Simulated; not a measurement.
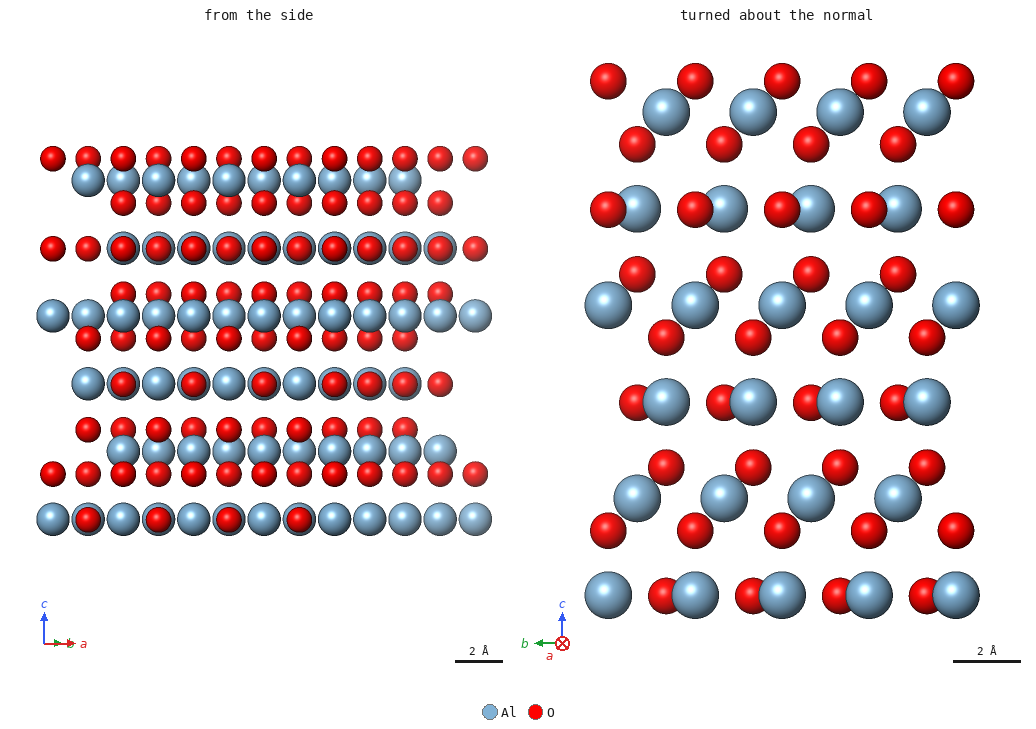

A spheres-only picture of a periodic slab, seen from the side and turned about the normal. The surface normal points up in side views; the vacuum is left out. 4×4 cells are drawn in the plane, with atoms at the edges repeated.

The cell holds 6 Al, 9 O.

### Which species face the vacuum on either side?

The top face ends in O, the bottom face in Al and O. The faces differ, so the slab can carry a dipole.

### What is its extent along the surface normal?

About 15 Å from the lowest to the highest atom.

### Write the layer sequence, upper face first.

Twelve planes: O / Al / O / AlO / O / Al / O / AlO / O / Al / O / AlO.

Its origin is a structure listed in the Materials Project. The crystal was then opened or pressed together across a cut. It went into a calculation with the program.

At this level of theory the run's own cell isn't at rest (forces up to 2.6 eV/Å), so its distances can differ from those at equilibrium, the more so the softer the solid.

Timing: the r2SCAN single point behind this (15 atoms in its input) took 33 s (wall time) on 2 threads of Intel Xeon Platinum 8259CL (Skylake/Cascade Lake), with a peak memory of 0.86 GiB. The host was shared, so the time is rough. The program was a development build.
